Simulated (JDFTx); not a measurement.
# Sn: geometry relaxation (part 2 of 2)

The same run, continued: Sn (1 atom in the cell); Kohn-Sham DFT of a periodic cell, r2SCAN, SG15-PBE-1.2, no spin polarisation (JDFTx 1.7.0 (patched build)); cutoff 1088.45 eV, 3×3×3 k-mesh, fermi-dirac of 0.05 eV. The structure derives from a Materials Project entry. The settings are looser than a standard set-up, so the numbers are not reference values.

Geometry of the input (Å; fractional positions):
```
-1.7265  1.7755  2.3383
1.7265  -1.7755  2.3383
1.7265  1.7755  -2.3383
Sn 0.0000  0.0000  0.0000
```

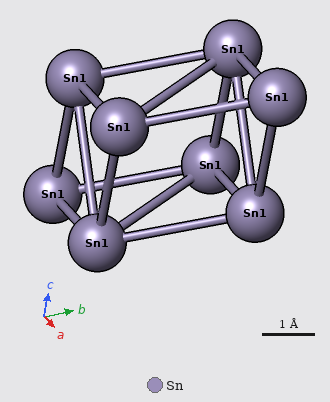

Fig. 1: The geometry at step 3 of the log (ball-and-stick view of the reduced cell, seen slightly off an axis; atoms are numbered from 1 in the order of the input).

## The program's output, continued
```
-------- Electronic minimization -----------
Will mix electronic and kinetic density at each iteration.
	FillingsUpdate:  mu: +0.392121269  nElectrons: 14.000000
	FillingsUpdate:  mu: +0.523450998  nElectrons: 14.000000
SCF: Cycle:  0   F: -59.869155086076610   dF: -8.244e-01   |Residual|: 2.242e+00   |deigs|: 5.692e-02
	FillingsUpdate:  mu: +0.512943530  nElectrons: 14.000000
SCF: Cycle:  1   F: -59.933068266450618   dF: -6.391e-02   |Residual|: 1.143e+00   |deigs|: 6.278e-02
	FillingsUpdate:  mu: +0.508823636  nElectrons: 14.000000
SCF: Cycle:  2   F: -59.953876384420688   dF: -2.081e-02   |Residual|: 1.480e-01   |deigs|: 5.826e-02
	FillingsUpdate:  mu: +0.509764753  nElectrons: 14.000000
SCF: Cycle:  3   F: -59.954421262275410   dF: -5.449e-04   |Residual|: 6.939e-02   |deigs|: 1.319e-02
	FillingsUpdate:  mu: +0.509803828  nElectrons: 14.000000
SCF: Cycle:  4   F: -59.954478916520941   dF: -5.765e-05   |Residual|: 9.863e-03   |deigs|: 2.288e-03
	FillingsUpdate:  mu: +0.509685150  nElectrons: 14.000000
SCF: Cycle:  5   F: -59.954489805283039   dF: -1.089e-05   |Residual|: 6.101e-03   |deigs|: 6.073e-04
	FillingsUpdate:  mu: +0.509705281  nElectrons: 14.000000
SCF: Cycle:  6   F: -59.954495337733476   dF: -5.532e-06   |Residual|: 7.147e-04   |deigs|: 4.156e-04
	FillingsUpdate:  mu: +0.509753892  nElectrons: 14.000000
SCF: Cycle:  7   F: -59.954496015200412   dF: -6.775e-07   |Residual|: 3.061e-04   |deigs|: 1.142e-04
	FillingsUpdate:  mu: +0.509772845  nElectrons: 14.000000
SCF: Cycle:  8   F: -59.954496172798443   dF: -1.576e-07   |Residual|: 1.810e-04   |deigs|: 7.482e-05
	FillingsUpdate:  mu: +0.509778368  nElectrons: 14.000000
SCF: Cycle:  9   F: -59.954496186479020   dF: -1.368e-08   |Residual|: 2.236e-05   |deigs|: 4.761e-05
	FillingsUpdate:  mu: +0.509780245  nElectrons: 14.000000
SCF: Cycle: 10   F: -59.954496188497984   dF: -2.019e-09   |Residual|: 1.408e-05   |deigs|: 4.365e-05
	FillingsUpdate:  mu: +0.509780955  nElectrons: 14.000000
SCF: Cycle: 11   F: -59.954496188820066   dF: -3.221e-10   |Residual|: 2.652e-06   |deigs|: 3.957e-05
	FillingsUpdate:  mu: +0.509780971  nElectrons: 14.000000
SCF: Cycle: 12   F: -59.954496188884626   dF: -6.456e-11   |Residual|: 3.126e-06   |deigs|: 2.150e-03
SCF: Converged (|Delta E|<1.000000e-09 for 2 iters).

Setting wave functions to eigenvectors of Hamiltonian
# Lattice vectors:
R =
[     -2.80925      2.80925      2.80925  ]
[       3.2508      -3.2508       3.2508  ]
[      4.27401      4.27401     -4.27401  ]
unit cell volume = 156.126

# Strain tensor in Cartesian coordinates:
[    -0.138977            0            0  ]
[            0   -0.0311445            0  ]
[            0            0   -0.0327721  ]

# Stress tensor in Cartesian coordinates [Eh/a0^3]:
[ -0.000417945            0            0  ]
[            0  4.26839e-06            0  ]
[            0            0 -0.000239867  ]

# Ionic positions in lattice coordinates:
ion Sn   0.000000000000000   0.000000000000000   0.000000000000000 1

# Forces in Cartesian coordinates:
force Sn  -0.000000000000000  -0.000000000000000   0.000000000000000 1

# Energy components:
   Eewald =      -52.4494774828543697
       EH =        9.4523274011591347
     Eloc =      -26.3898671102919238
      Enl =      -14.8573889433678978
      Exc =       -7.0379722123327948
       KE =       31.3282925600983368
-------------------------------------
     Etot =      -59.9540857875895057
       TS =        0.0004104012951199
-------------------------------------
        F =      -59.9544961888846260

LatticeMinimize: Iter:   2  F: -59.954496188884626  |grad|_K:  1.301e-02  alpha:  1.000e+00  linmin:  9.353e-01

-------- Electronic minimization -----------
Will mix electronic and kinetic density at each iteration.
	FillingsUpdate:  mu: +0.509780971  nElectrons: 14.000000
	FillingsUpdate:  mu: +0.449535384  nElectrons: 14.000000
SCF: Cycle:  0   F: -59.942704776308922   dF: -1.323e-01   |Residual|: 7.870e-01   |deigs|: 1.048e-02
	FillingsUpdate:  mu: +0.451271401  nElectrons: 14.000000
SCF: Cycle:  1   F: -59.951735509900026   dF: -9.031e-03   |Residual|: 4.299e-01   |deigs|: 2.697e-02
	FillingsUpdate:  mu: +0.452759773  nElectrons: 14.000000
[... 8 further cycles ...]
SCF: Cycle: 10   F: -59.956183348980545   dF: -8.296e-10   |Residual|: 2.091e-05   |deigs|: 4.266e-06
	FillingsUpdate:  mu: +0.450394281  nElectrons: 14.000000
SCF: Cycle: 11   F: -59.956183349050384   dF: -6.984e-11   |Residual|: 5.101e-06   |deigs|: 1.027e-06
SCF: Converged (|Delta E|<1.000000e-09 for 2 iters).

Setting wave functions to eigenvectors of Hamiltonian
# Lattice vectors:
R =
[     -2.95355      2.95355      2.95355  ]
[      3.24681     -3.24681      3.24681  ]
[      4.39899      4.39899     -4.39899  ]
unit cell volume = 168.738

# Strain tensor in Cartesian coordinates:
[   -0.0947495            0            0  ]
[            0    -0.032332            0  ]
[            0            0  -0.00448982  ]

# Stress tensor in Cartesian coordinates [Eh/a0^3]:
[  8.82635e-05            0            0  ]
[            0 -1.15286e-05            0  ]
[            0            0 -9.42914e-06  ]

# Ionic positions in lattice coordinates:
ion Sn   0.000000000000000   0.000000000000000   0.000000000000000 1

# Forces in Cartesian coordinates:
force Sn  -0.000000000000000   0.000000000000000  -0.000000000000000 1

# Energy components:
   Eewald =      -51.1743100628687344
       EH =       10.0275498512722852
     Eloc =      -28.2137198475220607
      Enl =      -14.8696583046512156
      Exc =       -7.0089625753729949
       KE =       31.2833406167826844
-------------------------------------
     Etot =      -59.9557603223600353
       TS =        0.0004230266903511
-------------------------------------
        F =      -59.9561833490503844

LatticeMinimize: Iter:   3  F: -59.956183349050384  |grad|_K:  2.611e-03  alpha:  1.000e+00  linmin:  8.073e-01

-------- Electronic minimization -----------
Will mix electronic and kinetic density at each iteration.
	FillingsUpdate:  mu: +0.450394281  nElectrons: 14.000000
	FillingsUpdate:  mu: +0.456773284  nElectrons: 14.000000
SCF: Cycle:  0   F: -59.956034455251277   dF: -5.330e-03   |Residual|: 9.535e-02   |deigs|: 3.878e-04
	FillingsUpdate:  mu: +0.456981392  nElectrons: 14.000000
SCF: Cycle:  1   F: -59.956195181656923   dF: -1.607e-04   |Residual|: 5.181e-02   |deigs|: 2.531e-03
	FillingsUpdate:  mu: +0.457358690  nElectrons: 14.000000
[... 7 further cycles ...]
SCF: Cycle:  9   F: -59.956265473435266   dF: -1.727e-10   |Residual|: 2.394e-05   |deigs|: 7.047e-07
	FillingsUpdate:  mu: +0.457509709  nElectrons: 14.000000
SCF: Cycle: 10   F: -59.956265473489729   dF: -5.446e-11   |Residual|: 5.994e-06   |deigs|: 8.276e-07
SCF: Converged (|Delta E|<1.000000e-09 for 2 iters).

Setting wave functions to eigenvectors of Hamiltonian
# Lattice vectors:
R =
[     -2.92447      2.92447      2.92447  ]
[      3.25119     -3.25119      3.25119  ]
[      4.40434      4.40434     -4.40434  ]
unit cell volume = 167.506

# Strain tensor in Cartesian coordinates:
[    -0.103661            0            0  ]
[            0   -0.0310287            0  ]
[            0            0  -0.00327851  ]

# Stress tensor in Cartesian coordinates [Eh/a0^3]:
[  5.96104e-06            0            0  ]
[            0  2.06776e-06            0  ]
[            0            0  2.48093e-06  ]

# Ionic positions in lattice coordinates:
ion Sn   0.000000000000000   0.000000000000000   0.000000000000000 1

# Forces in Cartesian coordinates:
force Sn   0.000000000000000  -0.000000000000000  -0.000000000000000 1

# Energy components:
   Eewald =      -51.2863752568479896
       EH =        9.9784200768973648
     Eloc =      -28.0548379096576781
      Enl =      -14.8687725960893360
      Exc =       -7.0116687945036364
       KE =       31.2873811338117065
-------------------------------------
     Etot =      -59.9558533463895600
       TS =        0.0004121271001710
-------------------------------------
        F =      -59.9562654734897293

LatticeMinimize: Iter:   4  F: -59.956265473489729  |grad|_K:  1.963e-04  alpha:  1.000e+00  linmin: -7.792e-01

-------- Electronic minimization -----------
Will mix electronic and kinetic density at each iteration.
	FillingsUpdate:  mu: +0.457509709  nElectrons: 14.000000
	FillingsUpdate:  mu: +0.458418746  nElectrons: 14.000000
SCF: Cycle:  0   F: -59.956262894240417   dF: -2.044e-05   |Residual|: 1.247e-02   |deigs|: 1.649e-06
	FillingsUpdate:  mu: +0.458369266  nElectrons: 14.000000
SCF: Cycle:  1   F: -59.956264919710613   dF: -2.025e-06   |Residual|: 6.576e-03   |deigs|: 4.116e-04
	FillingsUpdate:  mu: +0.458327231  nElectrons: 14.000000
[... 4 further cycles ...]
SCF: Cycle:  6   F: -59.956265947904498   dF: -8.878e-10   |Residual|: 2.635e-05   |deigs|: 6.202e-06
	FillingsUpdate:  mu: +0.458353058  nElectrons: 14.000000
SCF: Cycle:  7   F: -59.956265947944438   dF: -3.994e-11   |Residual|: 1.239e-05   |deigs|: 2.273e-06
SCF: Converged (|Delta E|<1.000000e-09 for 2 iters).

Setting wave functions to eigenvectors of Hamiltonian
# Lattice vectors:
R =
[     -2.92253      2.92253      2.92253  ]
[      3.25041     -3.25041      3.25041  ]
[      4.40311      4.40311     -4.40311  ]
unit cell volume = 167.308

# Strain tensor in Cartesian coordinates:
[    -0.104256            0            0  ]
[            0   -0.0312607            0  ]
[            0            0  -0.00355667  ]

# Stress tensor in Cartesian coordinates [Eh/a0^3]:
[   3.3547e-07            0            0  ]
[            0  6.59275e-07            0  ]
[            0            0  5.81889e-07  ]

# Ionic positions in lattice coordinates:
ion Sn   0.000000000000000   0.000000000000000   0.000000000000000 1

# Forces in Cartesian coordinates:
force Sn   0.000000000000000  -0.000000000000000  -0.000000000000000 1

# Energy components:
   Eewald =      -51.3060763713672898
       EH =        9.9691633679370000
     Eloc =      -28.0262487894120476
      Enl =      -14.8686368665890889
      Exc =       -7.0120788519808794
       KE =       31.2880235385583667
-------------------------------------
     Etot =      -59.9558539728539301
       TS =        0.0004119750905076
-------------------------------------
        F =      -59.9562659479444378

LatticeMinimize: Iter:   5  F: -59.956265947944438  |grad|_K:  2.722e-05  alpha:  1.000e+00  linmin: -7.601e-01

-------- Electronic minimization -----------
Will mix electronic and kinetic density at each iteration.
	FillingsUpdate:  mu: +0.458353058  nElectrons: 14.000000
	FillingsUpdate:  mu: +0.458487331  nElectrons: 14.000000
SCF: Cycle:  0   F: -59.956265862120361   dF: -3.857e-07   |Residual|: 1.833e-03   |deigs|: 1.699e-07
	FillingsUpdate:  mu: +0.458472872  nElectrons: 14.000000
SCF: Cycle:  1   F: -59.956265937314832   dF: -7.519e-08   |Residual|: 1.011e-03   |deigs|: 6.327e-05
	FillingsUpdate:  mu: +0.458458505  nElectrons: 14.000000
[... 2 further cycles ...]
SCF: Cycle:  4   F: -59.956265957857518   dF: -4.628e-10   |Residual|: 2.018e-05   |deigs|: 3.881e-06
	FillingsUpdate:  mu: +0.458462002  nElectrons: 14.000000
SCF: Cycle:  5   F: -59.956265957886252   dF: -2.873e-11   |Residual|: 5.217e-06   |deigs|: 1.136e-06
SCF: Converged (|Delta E|<1.000000e-09 for 2 iters).

Setting wave functions to eigenvectors of Hamiltonian
# Lattice vectors:
R =
[     -2.92242      2.92242      2.92242  ]
[      3.25015     -3.25015      3.25015  ]
[       4.4028       4.4028      -4.4028  ]
unit cell volume = 167.277

# Strain tensor in Cartesian coordinates:
[    -0.104289            0            0  ]
[            0   -0.0313382            0  ]
[            0            0  -0.00362599  ]

# Stress tensor in Cartesian coordinates [Eh/a0^3]:
[  1.58424e-07            0            0  ]
[            0  1.77482e-07            0  ]
[            0            0  1.17875e-07  ]

# Ionic positions in lattice coordinates:
ion Sn   0.000000000000000   0.000000000000000   0.000000000000000 1

# Forces in Cartesian coordinates:
force Sn  -0.000000000000000   0.000000000000000  -0.000000000000000 1

# Energy components:
   Eewald =      -51.3093026894034026
       EH =        9.9676033092467016
     Eloc =      -28.0215247775474339
      Enl =      -14.8686216075367010
      Exc =       -7.0121419582563309
       KE =       31.2881337454048349
-------------------------------------
     Etot =      -59.9558539780923354
       TS =        0.0004119797939198
-------------------------------------
        F =      -59.9562659578862522

LatticeMinimize: Iter:   6  F: -59.956265957886252  |grad|_K:  7.679e-06  alpha:  1.000e+00  linmin: -9.453e-01
LatticeMinimize: Converged (|Delta F|<1.000000e-06 for 2 iters).

Dumping 'run.eigStats' ...
	eMin: -0.277691 at state 5 ( [ +0.333333 +0.333333 -0.333333 ] spin 0 )
	HOMO: +0.454883 at state 3 ( [ +0.000000 +0.333333 +0.333333 ] spin 0 )
	mu  : +0.458462
	LUMO: +0.488926 at state 2 ( [ +0.000000 +0.333333 +0.000000 ] spin 0 )
	eMax: +1.347717 at state 5 ( [ +0.333333 +0.333333 -0.333333 ] spin 0 )
	HOMO-LUMO gap: +0.034044
	Optical gap  : +0.190883 at state 7 ( [ +0.333333 -0.333333 -0.333333 ] spin 0 )
Done!
```

## Trajectory as extended XYZ (Å, eV, eV/Å), 7 frames, from step=0 to step=6
```
1
Lattice="-1.7265 1.7755 2.3383 1.7265 -1.7755 2.3383 1.7265 1.7755 -2.3383" Properties=species:S:1:pos:R:3:forces:R:3 step=0 energy=-1631.33085
Sn    0.0000    0.0000    0.0000    0.0000   0.0000   0.0000
1
Lattice="-1.6941 1.7658 2.3271 1.6941 -1.7658 2.3271 1.6941 1.7658 -2.3271" Properties=species:S:1:pos:R:3:forces:R:3 step=1 energy=-1631.38185
Sn    0.0000    0.0000    0.0000    0.0000   0.0000   0.0000
1
Lattice="-1.4866 1.7202 2.2617 1.4866 -1.7202 2.2617 1.4866 1.7202 -2.2617" Properties=species:S:1:pos:R:3:forces:R:3 step=2 energy=-1631.44495
Sn    0.0000    0.0000    0.0000    0.0000   0.0000   0.0000
1
Lattice="-1.5630 1.7181 2.3278 1.5630 -1.7181 2.3278 1.5630 1.7181 -2.3278" Properties=species:S:1:pos:R:3:forces:R:3 step=3 energy=-1631.49086
Sn    0.0000    0.0000    0.0000    0.0000   0.0000   0.0000
1
Lattice="-1.5476 1.7205 2.3307 1.5476 -1.7205 2.3307 1.5476 1.7205 -2.3307" Properties=species:S:1:pos:R:3:forces:R:3 step=4 energy=-1631.49310
Sn    0.0000    0.0000    0.0000    0.0000   0.0000   0.0000
1
Lattice="-1.5465 1.7200 2.3300 1.5465 -1.7200 2.3300 1.5465 1.7200 -2.3300" Properties=species:S:1:pos:R:3:forces:R:3 step=5 energy=-1631.49311
Sn    0.0000    0.0000    0.0000    0.0000   0.0000   0.0000
1
Lattice="-1.5465 1.7199 2.3299 1.5465 -1.7199 2.3299 1.5465 1.7199 -2.3299" Properties=species:S:1:pos:R:3:forces:R:3 step=6 energy=-1631.49311
Sn    0.0000    0.0000    0.0000    0.0000   0.0000   0.0000
```

## Key numbers

| quantity | value |
| --- | --- |
| outcome | converged |
| space group (tolerance 0.01 Å) | Immm (71) |
| electrons treated | 14 |
| free energy | −1631.4931 eV |
| Fermi energy | 12.475 eV |
| gap on the k-point mesh | none (metallic) |
| pressure | 0.00 GPa |
| final volume | 24.79 Å³ |
| largest force (length of the vector) at the end | under 0.001 eV/Å |
| final cell | a = 3.283 Å, b = 3.283 Å, c = 3.283 Å, α = 123.79°, β = 116.81°, γ = 89.58° |

## Notes

Settings chosen away from the usual ones: functional set to r2SCAN. The settings depart from the standard set-up of this series, which can bear on the numbers. Points of doubt noted for this run: coarse mesh; metagga forces on grid.

Hardware: one thread of Arm Neoverse V2. The host was shared with other jobs.
